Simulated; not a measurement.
**TaN: one change and its effect**

System: TaN (I4mm, 2 atoms in the cell).
Method of run A: DFT PBEsol, scalar-relativistic, plane waves, PAW, no spin polarisation.

The structure derives from an entry of the Crystallography Open Database. Text and figures count atoms from 1; the logs count them from 0 in places.

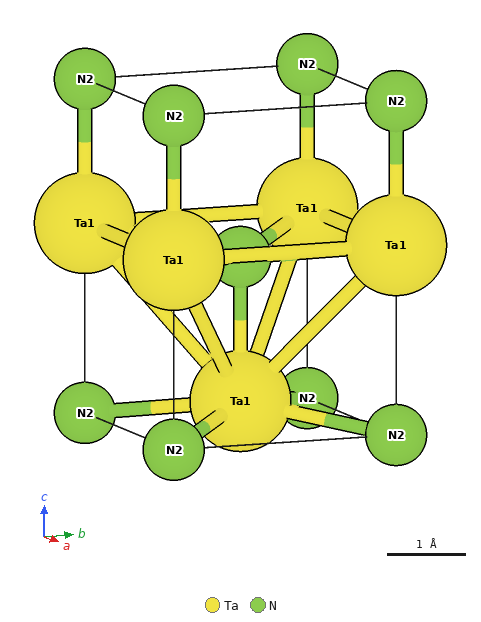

**Figure 1.** The structure (ball-and-stick view of the cell 2 times as large as that of the calculation, set on its symmetry axes, seen slightly off an axis; atoms are numbered from 1 in the order of the input).

## Input file, run A
```yaml
crystal:
  lattice:
    - [0.0, 2.1878447055, 2.1878447055]
    - [2.1878447055, 0.0, 2.1878447055]
    - [2.1878447055, 2.1878447055, 0.0]
  atoms:
    - { symbol: Ta, position: [0.4314393752, 0.4314393752, 0.5685606248] }
    - { symbol: "N", position: [0.0, 0.0, 0.0] }
basis:
  ecutwfc: 420
kpoints:
  mp_grid: { grid: [24, 24, 24] }
hamiltonian:
  xc: pbesol
scf:
  occupations: { method: gaussian, width: 0.15 }
output:
  forces: true
  stress: true
  eigenvalues: true
```

Launched with:
```bash
dft run input.yaml --threads 1 --pin off --max-ram 2560MiB --backend cpu --events-out ev --progress --plain --runs-dir out
```

Hardware: 1 thread of Arm Neoverse V1, 24 GiB of memory available, shared host.

## Output, shortened to warnings, some set-up lines, iterations and results (run A)
```
Basis set: ecut = 420 eV, 411 PW (Γ), exchange–correlation on 48×48×48 points (8 copies of the dense FFT grid, shifted against one another)
Symmetry: 8 space group operations
k-points: 1063 of 13824 (time reversal used)
Initial density: superposition of atomic densities (neutral atoms: chi_scale 0, normalization atom), corrected by the library's trained network
[...]
SCF iter   1: F=—  HF=-10186.598969 eV  |F-HF|=—  |Δ(HF+E_count)|=         —  Δρ=2.11e-2  dr2=9.41e-2  ethr=1.77e-3  ⟨swp⟩=5.2  Hψ=68447  notcnv=0
SCF iter   2: F=—  HF=-10186.584561 eV  |F-HF|=—  |Δ(HF+E_count)|=   1.44e-2  Δρ=1.23e-2  dr2=3.53e-2  ethr=5.23e-4  ⟨swp⟩=1.0  Hψ=22323  notcnv=0
SCF iter   3: F=—  HF=-10186.575917 eV  |F-HF|=—  |Δ(HF+E_count)|=   8.64e-3  Δρ=1.05e-3  dr2=1.21e-4  ethr=1.96e-4  ⟨swp⟩=2.0  Hψ=17531  notcnv=0
SCF iter   4: F=—  HF=-10186.575865 eV  |F-HF|=—  |Δ(HF+E_count)|=   5.26e-5  Δρ=1.96e-4  dr2=8.94e-6  ethr=6.74e-7  ⟨swp⟩=2.0  Hψ=22781  notcnv=0
SCF iter   5: F=—  HF=-10186.575860 eV  |F-HF|=—  |Δ(HF+E_count)|=   4.65e-6  Δρ=2.82e-5  dr2=8.64e-8  ethr=4.97e-8  ⟨swp⟩=2.0  Hψ=21690  notcnv=0
SCF iter   6: F=-10186.575860 eV  HF=-10186.575860 eV  |F-HF|=6.20e-10  |Δ(HF+E_count)|=   1.36e-8  Δρ=7.86e-6  dr2=3.91e-9  ethr=4.80e-10  ⟨swp⟩=3.2  Hψ=55924  notcnv=0
SCF 1 converged in 6 iterations: F = -10186.575860 eV  dr2 = 3.91e-9
SCF converged after 6 iterations
Free energy (F): -10186.575860 eV
Harris-Foulkes:  -10186.575860 eV  (|F-HF|=6.20e-10)
Internal energy: -10186.567376 eV  (E = F + TS)
E sigma→0 (E₀):  -10186.571618 eV
Entropy (-TS):   -0.008484 eV (-4.242 meV/atom)
Fermi energy:    21.727275 eV
--- Per-component energies (eV) ---
  E_band       = -41.016531
  E_kinetic    = 504.165276
  E_local      = -594.247998  (includes V_loc(G=0)·N_el)
  E_nonlocal   = 64.282057
  E_hartree    = 201.858782
  E_xc         = -278.893861
  E_vxc        = -282.964477  (∫ρ·V_xc dr)
  E_paw        = -8396.271237  (= ΣΔE_a)
  E_vpaw       = -135.968736  (= ΣTr[D̂ρ^β])
  E_aug_tail   = 0.000223  (compensation charges beyond the density's cutoff)
  E_ewald      = -1687.702364
  E_core_change = 0.241745  (= ΣΔE_core)
  E_smearing   = -0.008484  (= −TS)
  E_closure    = 0.000000  (closes the sum)
  Σ components = -10186.575860   (vs F -10186.575860, Δ=0.00e0)
--- Forces (eV/Å), atoms counted from 1 ---
  atom   1  Ta     0.00000000    -0.00000000     4.02002455
  atom   2  N      0.00000000     0.00000000    -4.02004829
  max |Σ_I F_I| component: 2.37e-5 eV/Å
--- Stress (GPa, compression-positive) ---
        0.703946       0.000000       0.000000
        0.000000       0.703946       0.000000
        0.000000       0.000000      48.837111
  P = ⅓ Tr σ = 16.7483 GPa (167.483 kbar)
```

The input of run B differs as follows (lines with − go, lines with + come):
```diff
-  mp_grid: { grid: [24, 24, 24] }
+  mp_grid: { grid: [24, 24, 24], shift: [0.5, 0.5, 0.5] }
```

Predict how the results change.

The free energy of run B is 0.11 meV per atom lower, which measures how much it depends on this numerical setting. The number of SCF iterations is the same. The irreducible k-points go from 1063 to 3600. On the same kind of shared host run B took about 3.4 times as long.

## Output, shortened to warnings, some set-up lines, iterations and results (run B)
```
Warning: crystal.symmetry: narrowed to the stabiliser of the k-point mesh — unitary ops 8 → 2; excluded 6 operations that carry a point of the 24×24×24 mesh (shift [0.5, 0.5, 0.5]) off the mesh (the run samples exactly the mesh kpoints.mp_grid names, as under crystal.symmetry.detect: false, and its converged state has the mesh's symmetry, not the crystal's; ε∞, the Born charges and the force …
Basis set: ecut = 420 eV, 411 PW (Γ), exchange–correlation on 48×48×48 points (8 copies of the dense FFT grid, shifted against one another)
Symmetry: 2 space group operations
k-points: 3600 of 13824 (time reversal used)
Initial density: superposition of atomic densities (neutral atoms: chi_scale 0, normalization atom), corrected by the library's trained network
[...]
SCF iter   1: F=—  HF=-10186.599451 eV  |F-HF|=—  |Δ(HF+E_count)|=         —  Δρ=2.12e-2  dr2=9.51e-2  ethr=1.77e-3  ⟨swp⟩=5.2  Hψ=231475  notcnv=0
SCF iter   2: F=—  HF=-10186.584856 eV  |F-HF|=—  |Δ(HF+E_count)|=   1.46e-2  Δρ=1.24e-2  dr2=3.56e-2  ethr=5.28e-4  ⟨swp⟩=1.0  Hψ=75600  notcnv=0
SCF iter   3: F=—  HF=-10186.576130 eV  |F-HF|=—  |Δ(HF+E_count)|=   8.73e-3  Δρ=1.05e-3  dr2=1.22e-4  ethr=1.98e-4  ⟨swp⟩=2.0  Hψ=59309  notcnv=0
SCF iter   4: F=—  HF=-10186.576077 eV  |F-HF|=—  |Δ(HF+E_count)|=   5.34e-5  Δρ=1.96e-4  dr2=8.95e-6  ethr=6.77e-7  ⟨swp⟩=2.0  Hψ=77250  notcnv=0
SCF iter   5: F=—  HF=-10186.576072 eV  |F-HF|=—  |Δ(HF+E_count)|=   4.54e-6  Δρ=2.83e-5  dr2=8.67e-8  ethr=4.97e-8  ⟨swp⟩=2.0  Hψ=73232  notcnv=0
SCF iter   6: F=-10186.576072 eV  HF=-10186.576072 eV  |F-HF|=6.55e-10  |Δ(HF+E_count)|=   1.33e-8  Δρ=7.86e-6  dr2=3.93e-9  ethr=4.82e-10  ⟨swp⟩=3.2  Hψ=189541  notcnv=0
SCF 1 converged in 6 iterations: F = -10186.576072 eV  dr2 = 3.93e-9
SCF converged after 6 iterations
Free energy (F): -10186.576072 eV
Harris-Foulkes:  -10186.576072 eV  (|F-HF|=6.55e-10)
Internal energy: -10186.567380 eV  (E = F + TS)
E sigma→0 (E₀):  -10186.571726 eV
Entropy (-TS):   -0.008692 eV (-4.346 meV/atom)
Fermi energy:    21.729404 eV
--- Per-component energies (eV) ---
  E_band       = -41.008362
  E_kinetic    = 504.167514
  E_local      = -594.260235  (includes V_loc(G=0)·N_el)
  E_nonlocal   = 64.284808
  E_hartree    = 201.867509
  E_xc         = -278.894375
  E_vxc        = -282.965121  (∫ρ·V_xc dr)
  E_paw        = -8396.272204  (= ΣΔE_a)
  E_vpaw       = -135.970122  (= ΣTr[D̂ρ^β])
  E_aug_tail   = 0.000223  (compensation charges beyond the density's cutoff)
  E_ewald      = -1687.702364
  E_core_change = 0.241745  (= ΣΔE_core)
  E_smearing   = -0.008692  (= −TS)
  E_closure    = 0.000000  (closes the sum)
  Σ components = -10186.576072   (vs F -10186.576072, Δ=0.00e0)
--- Forces (eV/Å), atoms counted from 1 ---
  atom   1  Ta    -0.00084458    -0.00084458     4.01193350
  atom   2  N      0.00084460     0.00084460    -4.01195743
  max |Σ_I F_I| component: 2.39e-5 eV/Å
--- Stress (GPa, compression-positive) ---
        0.803172      -0.027249      -0.022774
       -0.027249       0.803172      -0.022774
       -0.022774      -0.022774      48.643565
  P = ⅓ Tr σ = 16.7500 GPa (167.500 kbar)
```

## The two runs side by side

```csv
quantity,run A,run B
outcome,converged,converged
free energy per atom (eV),−5093.2879,−5093.2880
"energy per atom, smearing taken to zero (eV)",−5093.2858,−5093.2859
gap on the mesh (eV),0.00,0.00
pressure (GPa),16.75,16.75
largest force (eV/Å),4.020,4.012
SCF iterations,6,6
irreducible k-points,1063,3600
plane waves at Γ,411,411
wall time (shared host),29 s,99 s
```

For both runs: Spin–orbit coupling is left out, which matters for Ta. For run B: Warnings: the k-point mesh lowers the symmetry that the run can use.
